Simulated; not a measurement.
# Mn3PdN (Pm-3m): convergence with smearing width

Aim: find how far smearing width must go before the results for Mn3PdN settle, at r2SCAN. This setting moves, with any that are tied to it; all else stays.

All numbers are computed with an electronic-structure code; they aren't measurements. Logs are shortened: lines on timing, memory, paths and dates and some standing lists are left out, and cuts for length are marked.

### 1 The crystal as given

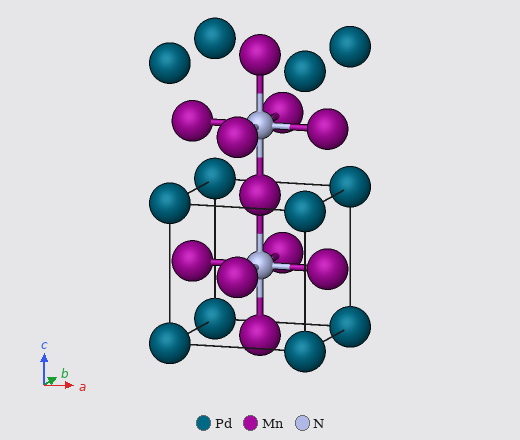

The structure, seen slightly off an axis (palladium blue, manganese purple, nitrogen light blue).

### 2 With smearing width 0.3 eV

Input file input.yaml:

```yaml
crystal:
  lattice:
    - [3.979, 0.0, 0.0]
    - [0.0, 3.979, 0.0]
    - [0.0, 0.0, 3.979]
  atoms:
    - { symbol: Pd, position: [0.0, 0.0, 0.0] }
    - { symbol: Mn, position: [0.5, 0.5, 0.0], spin: 4.0 }
    - { symbol: Mn, position: [0.5, 0.0, 0.5], spin: 4.0 }
    - { symbol: Mn, position: [0.0, 0.5, 0.5], spin: 4.0 }
    - { symbol: "N", position: [0.5, 0.5, 0.5] }
hamiltonian:
  xc: r2scan
  pseudopotentials: { kind: paw }
magnetization:
  spin_polarized: true
kpoints:
  mp_grid: { grid: [6, 6, 6] }
scf:
  occupations: { method: gaussian, width: 0.3 }
output:
  forces: true
  stress: true
  eigenvalues: true
```

Potentials or basis: built-in PAW.

On the command line:

```bash
$ dft run input.yaml --threads 2 --pin off --max-ram 5632MiB --backend cpu --events-out ev --progress --plain --runs-dir out
```

It took 22 s on 2 threads of Intel Xeon Platinum 8488C (Sapphire Rapids), shared host; peak memory 0.64 GiB.

Results:

```
Free energy            : -19085.0448 eV
Pressure               : 1.6 GPa
Band gap on the k mesh : none (metal or under the smearing width)
Net moment             : 11.25 μB per cell
Absolute moment        : 12.09 μB per cell
Site moments           : Pd +0.34; Mn +3.27; N -0.09 μB
```

### 3 With smearing width 0.2 eV

input.yaml, as its differences from that of step 2:

```diff
@@ -19,3 +19,3 @@
 scf:
-  occupations: { method: gaussian, width: 0.3 }
+  occupations: { method: gaussian, width: 0.2 }
 output:
```

Potentials or basis: built-in PAW.

On the command line:

```bash
$ dft run input.yaml --threads 2 --pin off --max-ram 5632MiB --backend cpu --events-out ev --progress --plain --runs-dir out
```

It took 19 s on 2 threads of Intel Xeon Platinum 8488C (Sapphire Rapids), shared host; peak memory 0.64 GiB.

What came out:

```
Free energy            : -19085.0089 eV
Pressure               : 1.4 GPa
Band gap on the k mesh : none (metal or under the smearing width)
Net moment             : 11.21 μB per cell
Absolute moment        : 12.07 μB per cell
Site moments           : Pd +0.34; Mn +3.27; N -0.09 μB
```

### 4 With smearing width 0.15 eV

input.yaml, as its differences from that of step 3:

```diff
@@ -19,3 +19,3 @@
 scf:
-  occupations: { method: gaussian, width: 0.2 }
+  occupations: { method: gaussian, width: 0.15 }
 output:
```

On the command line:

```bash
$ dft run input.yaml --threads 2 --pin off --max-ram 5632MiB --backend cpu --events-out ev --progress --plain --runs-dir out
```

Run time: 22 s. Hardware: 2 threads of Intel Xeon Platinum 8488C (Sapphire Rapids), shared host; peak memory 0.64 GiB.

Results:

```yaml
Free_energy: -19084.9955 eV
Pressure: 1.3 GPa
Band_gap_on_the_k_mesh: none (metal or under the smearing width)
Net_moment: 11.19 μB per cell
Absolute_moment: 12.07 μB per cell
Site_moments: Pd +0.33; Mn +3.27; N -0.09 μB
```

### 5 With smearing width 0.1 eV

input.yaml, as its differences from that of step 4:

```diff
@@ -19,3 +19,3 @@
 scf:
-  occupations: { method: gaussian, width: 0.15 }
+  occupations: { method: gaussian, width: 0.1 }
 output:
```

On the command line:

```bash
$ dft run input.yaml --threads 2 --pin off --max-ram 5632MiB --backend cpu --events-out ev --progress --plain --runs-dir out
```

Run time: 21 s. Hardware: 2 threads of Intel Xeon Platinum 8488C (Sapphire Rapids), shared host; peak memory 0.64 GiB.

Results:

```yaml
Free_energy: -19084.9860 eV
Pressure: 1.2 GPa
Band_gap_on_the_k_mesh: none (metal or under the smearing width)
Net_moment: 11.18 μB per cell
Absolute_moment: 12.07 μB per cell
Site_moments: Pd +0.34; Mn +3.26; N -0.10 μB
```

### 6 With smearing width 0.05 eV

input.yaml, as its differences from that of step 5:

```diff
@@ -19,3 +19,3 @@
 scf:
-  occupations: { method: gaussian, width: 0.1 }
+  occupations: { method: gaussian, width: 0.05 }
 output:
```

Potentials or basis: built-in PAW.

On the command line:

```bash
$ dft run input.yaml --threads 2 --pin off --max-ram 5632MiB --backend cpu --events-out ev --progress --plain --runs-dir out
```

Run time: 20 s. Hardware: 2 threads of Intel Xeon Platinum 8488C (Sapphire Rapids), shared host; peak memory 0.63 GiB.

The run converged. Its results:

```
Free energy            : -19084.9818 eV
Pressure               : 1.2 GPa
Band gap on the k mesh : none (metal or under the smearing width)
Net moment             : 11.19 μB per cell
Absolute moment        : 12.08 μB per cell
Site moments           : Pd +0.34; Mn +3.27; N -0.09 μB
```

### 7 With smearing width 0.025 eV

input.yaml, as its differences from that of step 6:

```diff
@@ -19,3 +19,3 @@
 scf:
-  occupations: { method: gaussian, width: 0.05 }
+  occupations: { method: gaussian, width: 0.025 }
 output:
```

On the command line:

```bash
$ dft run input.yaml --threads 2 --pin off --max-ram 5632MiB --backend cpu --events-out ev --progress --plain --runs-dir out
```

It took 23 s on 2 threads of Intel Xeon Platinum 8488C (Sapphire Rapids), shared host; peak memory 0.63 GiB.

The run converged. Its results:

```yaml
Free_energy: -19084.9811 eV
Pressure: 1.2 GPa
Band_gap_on_the_k_mesh: none (metal or under the smearing width)
Net_moment: 11.19 μB per cell
Absolute_moment: 12.08 μB per cell
Site_moments: Pd +0.34; Mn +3.27; N -0.09 μB
```

### 8 With smearing width 0.01 eV

input.yaml, as its differences from that of step 7:

```diff
@@ -19,3 +19,3 @@
 scf:
-  occupations: { method: gaussian, width: 0.025 }
+  occupations: { method: gaussian, width: 0.01 }
 output:
```

On the command line:

```bash
$ dft run input.yaml --threads 2 --pin off --max-ram 5632MiB --backend cpu --events-out ev --progress --plain --runs-dir out
```

Run time: 23 s. Hardware: 2 threads of Intel Xeon Platinum 8488C (Sapphire Rapids), shared host; peak memory 0.64 GiB.

Results (log left out):

* Free energy: -19084.9808 eV
* Pressure: 1.2 GPa
* Band gap on the k mesh: none (metal or under the smearing width)
* Net moment: 11.19 μB per cell
* Absolute moment: 12.08 μB per cell
* Site moments: Pd +0.34; Mn +3.27; N -0.09 μB

### 9 With smearing width 0.005 eV

input.yaml, as its differences from that of step 8:

```diff
@@ -19,3 +19,3 @@
 scf:
-  occupations: { method: gaussian, width: 0.01 }
+  occupations: { method: gaussian, width: 0.005 }
 output:
```

Potentials or basis: built-in PAW.

On the command line:

```bash
$ dft run input.yaml --threads 2 --pin off --max-ram 5632MiB --backend cpu --events-out ev --progress --plain --runs-dir out
```

Output:

```text
Warning: RAYON_NUM_THREADS=2 ignored (pool sized by the plan → 2); use --threads N
Engine: dft, x86_64-unknown-linux-gnu
Pseudopotentials: kind: paw
Pseudopotential: Pd, paw, valence charge 18, recommended cutoff 500 eV (meta_gga), Pd.paw
Pseudopotential: Mn, paw, valence charge 15, recommended cutoff 500 eV (meta_gga), Mn.paw
Pseudopotential: N, paw, valence charge 5, recommended cutoff 500 eV (meta_gga), N.paw
Functional definition: r2SCAN
  parameter k0 = 0.174
  parameter k1 = 0.065
  parameter a1 = 4.9479
  exchange = r2scan_x(k0 = k0, k1 = k1, a1 = a1)
  correlation = r2scan_c
Crystal: 5 atoms, lattice volume = 62.997 Å³
Basis set: ecut = 500 eV, 1575 PW (Γ), exchange–correlation on 120×120×120 points (64 copies of the dense FFT grid, shifted against one another)
Bands: 48, of which v1, the nominal top of the filled ones, is band 34 counted from 1 (33 counted from 0)
Symmetry: 48 space group operations
Space group: Pm-3m (ITA 221), of the structure as read, at distance tolerance 4.0e-5 Å
Magnetic group: BNS 221.92 (UNI 1594), of the structure as read, at distance tolerance 4.0e-5 Å
k-points: 20 of 216
Non-local potential: Pd, projectors of the file, l = 0: 2, l = 1: 2, l = 2: 2, l = 3: 1
Non-local potential: Mn, projectors of the file, l = 0: 3, l = 1: 2, l = 2: 3, l = 3: 1
Non-local potential: N, projectors of the file, l = 0: 2, l = 1: 2, l = 2: 1
PAW form: soft (Blöchl's): semilocal exchange-correlation on the pseudo side does not see the compensation charge
PAW frozen core: Pd, regenerated for the run's functional (the file was generated under x = pbe(κ = 0.804, μ = 0.2195149727645171), c = pbe(β = 0.06672455060314922))
PAW frozen core: Mn, regenerated for the run's functional (the file was generated under x = pbe(κ = 0.804, μ = 0.2195149727645171), c = pbe(β = 0.06672455060314922))
[... 33 lines left out ...]
this state was not tested for a lower state beside it, because the mixer in use, unlike msr1, does not test its closes by its own steps (another_mixer; see scf.mixing.algorithm and scf.lower_state_search)
SCF converged after 17 iterations
Magnetization: 11.1852 μB (39.5926 up, 28.4074 down)
Absolute magnetization: 12.0810 μB (∫|ρ↑−ρ↓|, with the PAW one-centre terms)
Spin contamination: 0.3649 ħ² per cell (⟨S²⟩ above its minimum at these occupations)
Per-site moments (μB) at R_I (Å): [(0.3386136865305537, 1.160600876465775), (3.2651369567105686, 0.8206687500000001), (3.2651369567105677, 0.8206687500000001), (3.2651369567105655, 0.8206687500000001), (-0.09439994707905872, 0.8206687500000001)]
Free energy (F): -19084.980689 eV
Harris-Foulkes:  -19084.980689 eV  (|F-HF|=2.55e-9)
Internal energy: -19084.980605 eV  (E = F + TS)
E sigma→0 (E₀):  -19084.980647 eV
Entropy (-TS):   -0.000084 eV (-0.017 meV/atom)
Fermi energy:    16.154075 eV
--- Per-component energies (eV) ---
  E_band       = -917.902810
  E_kinetic    = 1551.614260
  E_local      = -7647.219317  (includes V_loc(G=0)·N_el)
  E_nonlocal   = 1008.469048
  E_hartree    = 3118.906506
  E_xc         = -546.498600
  E_vxc        = -798.626689  (∫ρ·V_xc dr)
  E_paw        = -7841.919555  (= ΣΔE_a)
  E_vpaw       = -1325.482979  (= ΣTr[D̂ρ^β])
  E_aug_tail   = 0.000105  (compensation charges beyond the density's cutoff)
  E_vtau       = 55.518934  (kinetic-family band-sum trace: ∫τ·v_τ [+ j·A + Jᵃ·Aᵃ] dr)
  E_ewald      = -8727.002273
  E_core_change = -1.330781  (= ΣΔE_core)
  E_smearing   = -0.000084  (= −TS)
  E_closure    = 0.000000  (closes the sum)
  Σ components = -19084.980689   (vs F -19084.980689, Δ=0.00e0)
--- Forces (eV/Å), atoms counted from 1 ---
  atom   1  Pd    -0.00000000     0.00000000    -0.00000000
  atom   2  Mn     0.00000000     0.00000000     0.00000000
  atom   3  Mn     0.00000000    -0.00000000     0.00000000
  atom   4  Mn     0.00000000    -0.00000000     0.00000000
  atom   5  N      0.00000000     0.00000000     0.00000000
  max |Σ_I F_I| component: 1.49e-28 eV/Å
--- Stress (GPa, compression-positive) ---
        1.202556       0.000000       0.000000
        0.000000       1.202556       0.000000
        0.000000       0.000000       1.202556
  P = ⅓ Tr σ = 1.2026 GPa (12.026 kbar)
--- Band table (eV; the first three rows and the last of 40) ---
  k-point 0 ↑: bands = ["-70.8759", "-68.5319", "-68.5009", "-68.5009", "-36.1298", "-36.1298", "-36.1298", "-35.9562", "-35.9562", "-35.9562", "-35.9414", "-35.9414", "-35.9414", "-35.7251", "-35.7251", "-35.7251", "-1.5229", "9.4607", "10.9095", "10.9095", "11.1566", "11.1566", "11.1566", "11.3900", "11.3900", "11.3900", "12.8488", "12.8488", "12.8488", "13.9479", "13.9479", "14.4589", "14.4589", "14.4589", "14.5200", "14.8190", "14.8190", "15.2765", "15.2765", "15.2765", "17.6212", "20.9665", "20.9665", "20.9665", "23.5417", "23.5417", "27.2723", "27.2723"]
  k-point 1 ↑: bands = ["-70.8758", "-68.5301", "-68.5027", "-68.5009", "-36.1249", "-36.1249", "-36.1219", "-35.9578", "-35.9573", "-35.9573", "-35.9417", "-35.9417", "-35.9417", "-35.7333", "-35.7286", "-35.7286", "-1.4138", "9.5464", "10.6417", "10.7384", "10.7384", "11.0612", "11.1404", "11.2554", "11.7988", "11.7988", "12.7268", "12.9659", "12.9659", "13.9787", "13.9936", "14.4112", "14.4591", "14.5364", "14.5364", "14.7340", "14.9126", "14.9652", "14.9652", "15.2764", "17.8726", "19.8354", "21.3429", "21.3429", "23.5521", "24.8334", "26.5715", "26.9555"]
  k-point 2 ↑: bands = ["-70.8757", "-68.5254", "-68.5074", "-68.5008", "-36.1142", "-36.1142", "-36.1048", "-35.9643", "-35.9643", "-35.9613", "-35.9424", "-35.9382", "-35.9382", "-35.7505", "-35.7359", "-35.7359", "-1.1801", "8.9507", "10.3592", "10.3592", "10.7347", "11.4192", "11.4204", "11.5270", "12.2235", "12.2235", "12.4087", "13.1985", "13.1985", "13.7340", "14.1028", "14.1182", "14.2845", "14.2845", "14.4596", "14.5307", "14.5616", "14.7537", "14.7537", "15.2763", "18.0185", "19.1432", "22.0694", "22.0694", "23.5955", "25.5131", "26.3728", "26.3728"]
  k-point 19 ↓: bands = ["-70.3610", "-63.3112", "-63.3112", "-63.3112", "-35.2298", "-35.2298", "-35.2298", "-31.3054", "-31.0312", "-31.0312", "-30.7508", "-30.7508", "-30.7508", "-30.6147", "-30.6147", "-30.6147", "-0.1286", "8.9547", "8.9547", "8.9547", "12.9070", "12.9070", "12.9070", "13.2218", "13.8578", "13.8578", "15.6837", "15.6837", "15.6837", "17.7751", "17.7751", "17.7751", "18.1859", "18.1859", "18.1859", "18.9464", "18.9464", "19.8994", "19.8994", "19.8994", "21.1772", "21.1772", "21.1772", "23.1032", "25.8812", "26.9363", "26.9363", "26.9363"]
```

Wall time 22 s (2 threads of Intel Xeon Platinum 8488C (Sapphire Rapids), shared host); peak memory 0.64 GiB.

What came out:

| Quantity | Value |
| --- | --- |
| Free energy | -19084.9807 eV |
| Pressure | 1.2 GPa |
| Band gap on the k mesh | none (metal or under the smearing width) |
| Net moment | 11.19 μB per cell |
| Absolute moment | 12.08 μB per cell |
| Site moments | Pd +0.34; Mn +3.27; N -0.09 μB |

### 10 Result

```csv
smearing width,"energy less the tightest run, at zero smearing (meV/atom)",pressure (GPa),absolute moment (μB),SCF cycles,CPU time (s),peak memory (GiB)
0.3 eV,-0.43,1.65,12.09,17,40,0.64
0.2 eV,0.38,1.38,12.07,17,35,0.64
0.15 eV,0.52,1.26,12.07,17,40,0.64
0.1 eV,0.32,1.19,12.07,17,39,0.64
0.05 eV,-0.06,1.21,12.08,16,37,0.63
0.025 eV,-0.03,1.20,12.08,17,41,0.63
0.01 eV,-0.01,1.20,12.08,17,41,0.64
0.005 eV,0.00,1.20,12.08,17,40,0.64
```

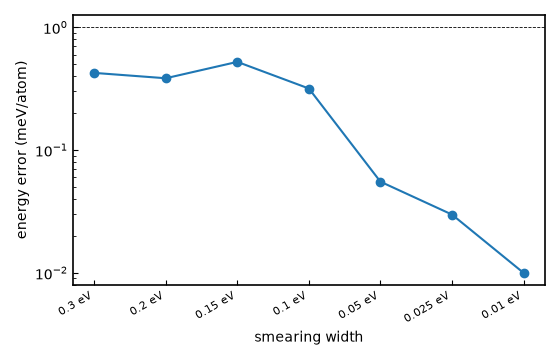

Size of the energy error against the tightest run, which is left out; errors under 0.01 meV/atom are drawn at 0.01, and the dashed line marks 1 meV/atom.

Against the tightest run, the energy stays within 1 meV/atom from 0.3 eV on; the pressure stays within 0.1 GPa from 0.15 eV on; the absolute moment stays within 0.02 μB from 0.3 eV on. Narrower smearing needs a denser k mesh, so at a fixed mesh the narrowest width isn't the most accurate. The tightest run that finished is the yardstick and may itself not be fully converged.

Caveats: the magnetic or orbital state may not be the lowest; only a ferromagnetic start was run, and an antiferromagnetic order may lie lower in energy; the PAW data sets come from PBE, with cores solved anew for the run's functional, which leaves a small shift of forces and pressure.
